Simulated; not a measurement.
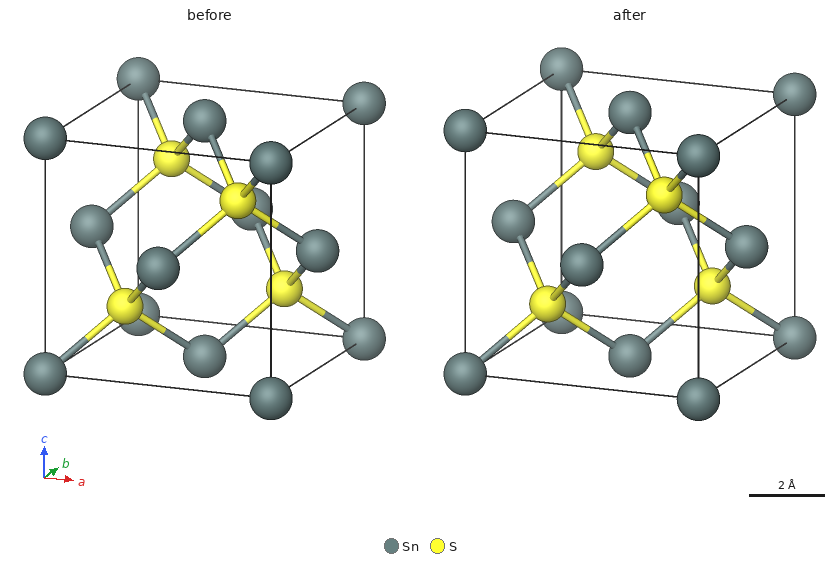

Left: a symmetric starting cell of SnS. Right: the same structure after one change, at the same scale. Style: ball-and-stick. Shown: the conventional cell (4 times the calculation's cell), slightly off an axis. Lengths and directions refer to the drawn axes.

Level of theory: DFT r2SCAN, scalar-relativistic, plane waves, PAW. (plane-wave cutoff 500 eV; k-point mesh 10 × 10 × 10; occupations gaussian; smearing width 0.05 eV; no spin polarisation)

What distinguishes the right structure from the left one?

All lengths are scaled by +3.3 % (volume +10.3 %), the atoms keeping their fractional coordinates. No relaxation follows. The starting cell wasn't computed here and needn't be at equilibrium, so the pressure needn't be due to the change alone.

And its effect?

Near-neighbour distances before and after: S–Sn 2.828 → 2.921 Å. The space group stays F-43m (No. 216). The pressure is −3.7 GPa (not all of it need come from the change, since the unchanged cell can be under pressure at this level too). All forces vanish by symmetry.

The r2SCAN single point behind this (2 atoms in its input) took 46 s of wall time on one thread (processor not recorded). Launch command: `dft run input.yaml --threads 1 --pin off --max-ram 1331MiB --backend cpu --events-out ev --progress --plain --runs-dir out`. The program was a development build.
